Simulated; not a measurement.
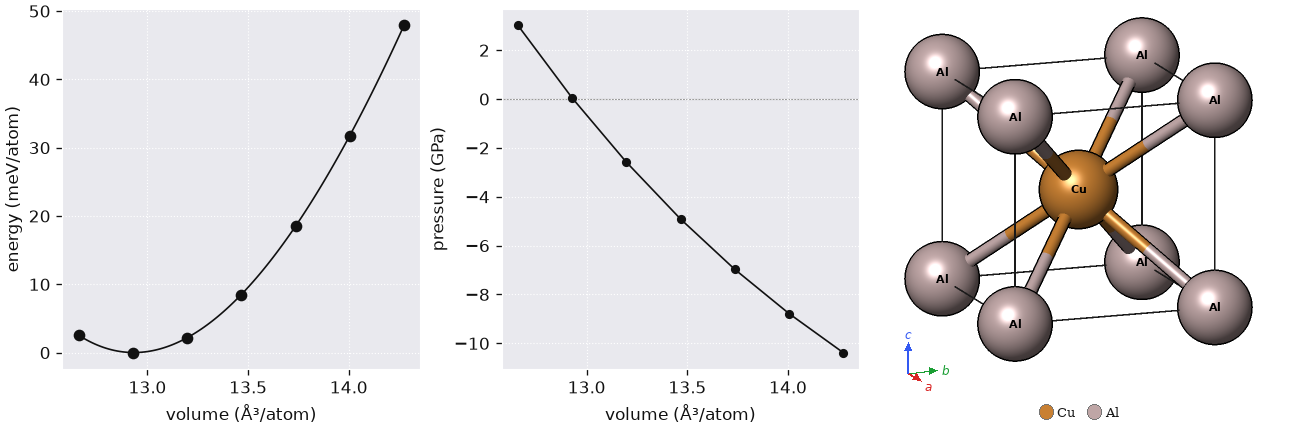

The plot gives the computed energy and pressure against volume for AlCu, space group Pm-3m (No. 221). The conventional cell is drawn beside the plot.

Starting cell:
```yaml
crystal:
  lattice:
    - [2.99751, 0.00000, 0.00000]
    - [0.00000, 2.99751, 0.00000]
    - [0.00000, 0.00000, 2.99751]
  atoms:
    - { symbol: Cu, position: [0.50000, 0.50000, 0.50000] }
    - { symbol: Al, position: [0.00000, 0.00000, 0.00000] }
```

Method: plane-wave DFT, no spin polarisation; energies at scaled volumes of the given cell, shape and fractions fixed, counted from the fit's minimum, third-order Birch-Murnaghan fit. Level: r2SCAN.

```csv
setting,value
k mesh,9×9×9
occupations,Fermi–Dirac
smearing width,0.05 eV
potentials,built-in PAW
wave cutoff,500 eV
density cutoff,2000 eV
```

Question: How stiff is the solid, and where is its volume at rest?

Answer: A third-order Birch–Murnaghan fit gives V0 = 12.93 Å³/atom, B0 = 134 GPa and B′ = 4.9.

Question: How does the pressure vary with volume?

Answer: It falls from 3.02 GPa at volume 12.66 Å³/atom to −10.38 GPa at 14.27 Å³/atom, and changes sign near 12.93 Å³/atom.

Run time: the r2SCAN equation of state behind this (2 atoms in its input) took 10 s (wall time) on 2 threads of Arm Neoverse V1. The host was shared, so the time is rough. The program was a development build.
